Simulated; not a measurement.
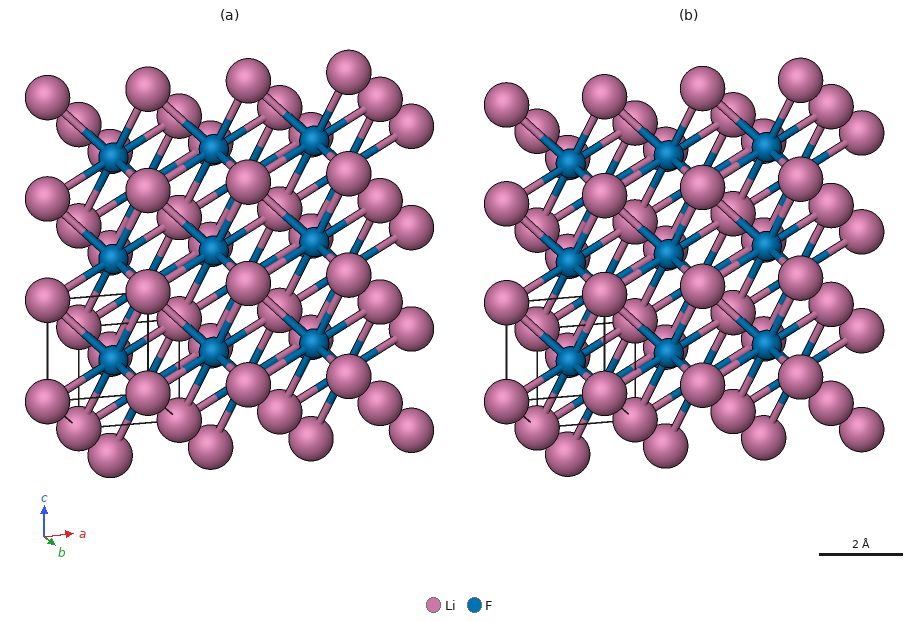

Left: a symmetric starting cell of LiF. Right: the same structure after one change, at the same scale. The picture is a ball-and-stick view of the cell of the calculation, repeated 3 × 2 × 3 with one cell outlined, seen from a free direction.

These are results of DFT PBE, scalar-relativistic, plane waves, PAW, not measurements. Settings: plane-wave cutoff 420 eV; k-point mesh 10 × 10 × 10; occupations gaussian; smearing width 0.02 eV; no spin polarisation.

### Which change leads from the left to the right?

All lengths are scaled by −2.4 % (volume −7.1 %), the atoms keeping their fractional coordinates. No relaxation follows. The starting cell wasn't computed here and needn't be at equilibrium, so the pressure needn't be due to the change alone.

### What does the change do?

Near-neighbour distances before and after: F–Li 2.217 → 2.163 Å. The space group stays Pm-3m (No. 221). The pressure is 5.9 GPa (not all of it need come from the change, since the unchanged cell can be under pressure at this level too). All forces vanish by symmetry.

The PBE single point behind this (2 atoms in its input) took 0.62 s (wall time) on one thread (processor not recorded). The program was a development build.
